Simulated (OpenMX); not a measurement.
# Energy of SiO$_{2}$ along an even scaling of the cell

System: SiO$_{2}$ (9 atoms in the cell).
Method: Kohn-Sham DFT of a periodic cell, LDA, OpenMX 2013 LDA set, no spin polarisation (OpenMX 3.8.5).

The 7 runs differ only in the geometry, by an even scaling of the cell at fixed fractional positions. The structure derives from a Materials Project entry.

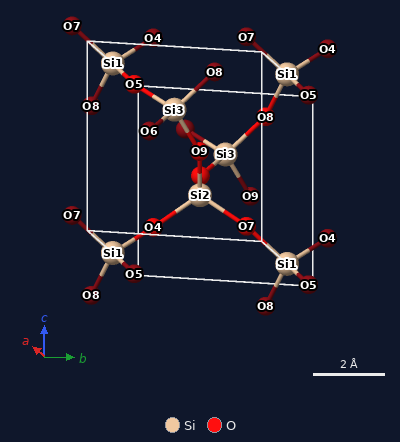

Figure 1. The structure of run 4 (ball-and-stick view of the cell of the calculation, seen at an oblique angle; neighbours outside the cell are drawn fainter; atoms are numbered from 1 in the order of the input). An atom can appear more than once, as a periodic image.

## Input of run 4
```
System.CurrrentDirectory             ./
System.Name                          SiO2
DATA.PATH                            ./DFT_DATA13
level.of.stdout                      1
level.of.fileout                     1
Species.Number                       2
<Definition.of.Atomic.Species
  Si  Si7.0-s2p2d1           Si_CA13
  O   O6.0-s2p2d1            O_CA13
Definition.of.Atomic.Species>

Atoms.Number                         9
Atoms.SpeciesAndCoordinates.Unit     FRAC
<Atoms.SpeciesAndCoordinates
    1  Si    0.5000000000    0.0000000000    0.0000000000   2.000  2.000
    2  Si    0.5000000000    0.5000000000    0.3333333333   2.000  2.000
    3  Si    0.0000000000    0.5000000000    0.6666666667   2.000  2.000
    4  O     0.4172565700    0.2086282850    0.1666666667   3.000  3.000
    5  O     0.7913717150    0.2086282850    0.8333333333   3.000  3.000
    6  O     0.2086282850    0.4172565700    0.5000000000   3.000  3.000
    7  O     0.5827434300    0.7913717150    0.1666666667   3.000  3.000
    8  O     0.2086282850    0.7913717150    0.8333333333   3.000  3.000
    9  O     0.7913717150    0.5827434300    0.5000000000   3.000  3.000
Atoms.SpeciesAndCoordinates>

Atoms.UnitVectors.Unit               Ang
<Atoms.UnitVectors
     5.0610887587    0.0000000000    0.0000000000
    -2.5305443793    4.3830314358    0.0000000000
     0.0000000000    0.0000000000    5.5405014100
Atoms.UnitVectors>

scf.XcType                           LDA
scf.SpinPolarization                 off
scf.ElectronicTemperature            580.226
scf.energycutoff                     400.0
scf.maxIter                          100
scf.EigenvalueSolver                 band
scf.Kgrid                            7 7 5
scf.Mixing.Type                      rmm-diisk
scf.Init.Mixing.Weight               0.05
scf.Min.Mixing.Weight                0.001
scf.Max.Mixing.Weight                0.3
scf.Mixing.History                   25
scf.Mixing.StartPulay                8
scf.criterion                        1.0e-8
scf.stress.tensor                    on
MD.Type                              nomd
Band.dispersion                      on
Band.Nkpath                          9
<Band.kpath
   10   0.000000  0.000000  0.000000    0.500000  0.000000  0.000000  G M
    6   0.500000  0.000000  0.000000    0.333333  0.333333  0.000000  M K
   12   0.333333  0.333333  0.000000    0.000000  0.000000  0.000000  K G
    8   0.000000  0.000000  0.000000    0.000000  0.000000  0.500000  G A
   10   0.000000  0.000000  0.500000    0.500000  0.000000  0.500000  A L
    6   0.500000  0.000000  0.500000    0.333333  0.333333  0.500000  L H
   12   0.333333  0.333333  0.500000    0.000000  0.000000  0.500000  H A
    8   0.500000  0.000000  0.500000    0.500000  0.000000  0.000000  L M
    8   0.333333  0.333333  0.000000    0.333333  0.333333  0.500000  K H
Band.kpath>
```

Command:
```bash
openmx SiO2.dat -nt 1 > SiO2.std
```

Lattice vectors (Å) and fractional positions of run 4:
```
   5.061089    0.000000    0.000000
  -2.530544    4.383031    0.000000
   0.000000    0.000000    5.540501
Si  0.500000  0.000000  0.000000
Si  0.500000  0.500000  0.333333
Si  0.000000  0.500000  0.666667
O   0.417257  0.208628  0.166667
O   0.791372  0.208628  0.833333
O   0.208628  0.417257  0.500000
O   0.582743  0.791372  0.166667
O   0.208628  0.791372  0.833333
O   0.791372  0.582743  0.500000
```

Run 2 has the same physical settings and fractional positions; its lattice vectors (Å) are:
```
   4.992687    0.000000    0.000000
  -2.496344    4.323794    0.000000
   0.000000    0.000000    5.465621
```

## Results, with one run withheld

| run | volume per atom (Å³) | free energy per atom, from the lowest run given (meV) | gap on the mesh (eV) |
| --- | --- | --- | --- |
| 1 | 12.837 | 43.88 | 6.28 |
| 2 | 13.110 | ? | ? |
| 3 | 13.383 | 7.69 | 6.03 |
| 4 | 13.656 | 0.62 | 5.89 |
| 5 | 13.929 | 0.00 | 5.75 |
| 6 | 14.202 | 5.23 | 5.59 |
| 7 | 14.475 | 15.77 | 5.43 |

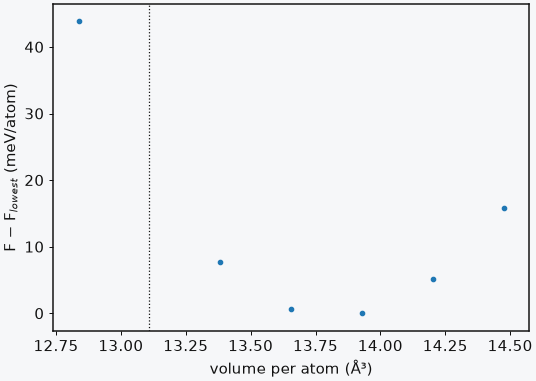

Figure 2. Free energy per atom of the runs given; the dotted line marks run 2.

Estimate the energy of run 2 from the others.

A cubic polynomial in V^(−2/3) (the Birch–Murnaghan form), fitted to the 6 runs given, misses them by under 0.01 meV per atom. With x = V^(−2/3) − 0.17441 Å⁻², it reads F = −0.15161 + 881.02 x + 5.807e+05 x² − 1.5195e+05 x³ (meV per atom). At run 2 it gives 21.86 meV per atom, and the run itself gives 21.87. The fit has its minimum at 13.819 Å³ per atom, where V d²F/dV² gives 181 GPa. Cell shape and fractional positions are held, so this is the stiffness under even scaling; the relaxed bulk modulus wasn't computed. The gap on the mesh goes, without turning, from 6.28 eV in run 1 to 5.43 eV in run 7; run 2 has 6.16 eV. These are gaps of this functional on this mesh, which can miss the band edges; they aren't the measured gap.

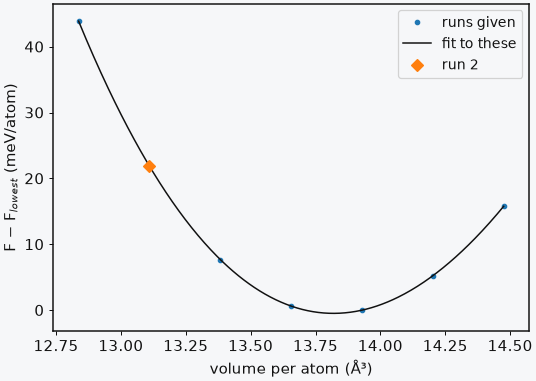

Figure 3. The fit and the withheld run.

## Some lines of the output (run 2)
```
[...]
  Cell_Volume =    796.224156448195 (Bohr^3)
        Total energy (Hartree) at MD = 1
   kloop=0
   kloop=1
   kloop=122
```

Notes: With a small basis of atomic orbitals these values can differ much from converged plane-wave results.

Wall-clock times with 9 atoms in the input: LDA single point (6 runs), 4.7 to 5.6 min each; LDA band structure, 6.1 min. They ran on one thread of Arm Neoverse N1. Each time covers all that its run computed. The hosts were shared, so the times are rough.
